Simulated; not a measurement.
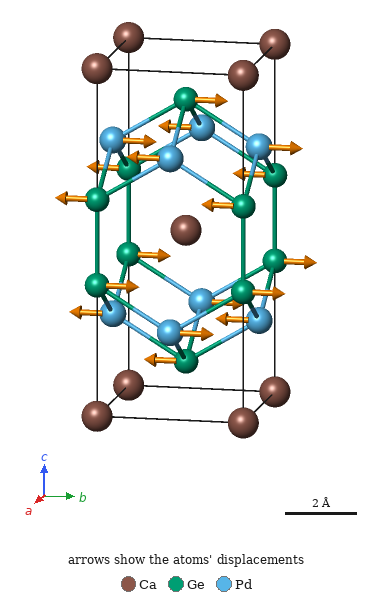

The lowest optical mode of solid CaGe2Pd2, space group I4/mmm (No. 139), at the zone centre. The orange arrows give the relative displacements of the atoms. A ball-and-stick model of the conventional cell (2 times the calculation's cell), seen slightly off an axis. Lengths and directions refer to the drawn axes. Only the shorter bonds are drawn.

These are results of DFT PBEsol, scalar-relativistic, plane waves, PAW, not measurements.

The input:
```yaml
crystal:
  lattice:
    - [-2.1303454, 2.1303454, 5.0659974358]
    - [2.1303454, -2.1303454, 5.0659974358]
    - [2.1303454, 2.1303454, -5.0659974358]
  atoms:
    - { symbol: Ca, position: [0.0, 0.0, 0.0] }
    - { symbol: Ge, position: [0.3768941179, 0.3768941179, 0.0] }
    - { symbol: Ge, position: [0.6231058821, 0.6231058821, 0.0] }
    - { symbol: Pd, position: [0.75, 0.25, 0.5] }
    - { symbol: Pd, position: [0.25, 0.75, 0.5] }
basis:
  ecutwfc: 420
kpoints:
  mp_grid: { grid: [12, 12, 12] }
hamiltonian:
  xc: pbesol
scf:
  occupations: { method: fermi_dirac, width: 0.15 }
output:
  eigenvalues: true
phonons:
  method: dfpt
  eigenvectors: true
```

Run as
```bash
dft run input.yaml --threads 2 --pin off --max-ram 7168MiB --backend cpu --events-out ev --progress --plain --runs-dir out
```

The frequencies depend somewhat on the k-mesh and the smearing.

Q: Is the structure stable against all modes at this point?

A: Yes: this softest mode has a real frequency, and so have all others here. That speaks for this wave vector alone: the rest of the zone wasn't checked in this run. This is the E_g mode (doubly degenerate; one member of the set is drawn) at 80 cm⁻¹, the lowest optical level, Raman-active by symmetry. The Ca atoms stay at rest; all motion is along b; atoms of one kind move against one another, with no net shift of any sublattice; the kinetic energy is shared as Pd 61 %, Ge 39 %.

Cost: the PBEsol phonon run behind this took 7.6 min (wall time) on 2 threads of Intel Xeon Platinum 8223CL (Skylake/Cascade Lake), with a peak memory of 3.4 GiB. The host was shared, so the time is rough. The program was a development build.
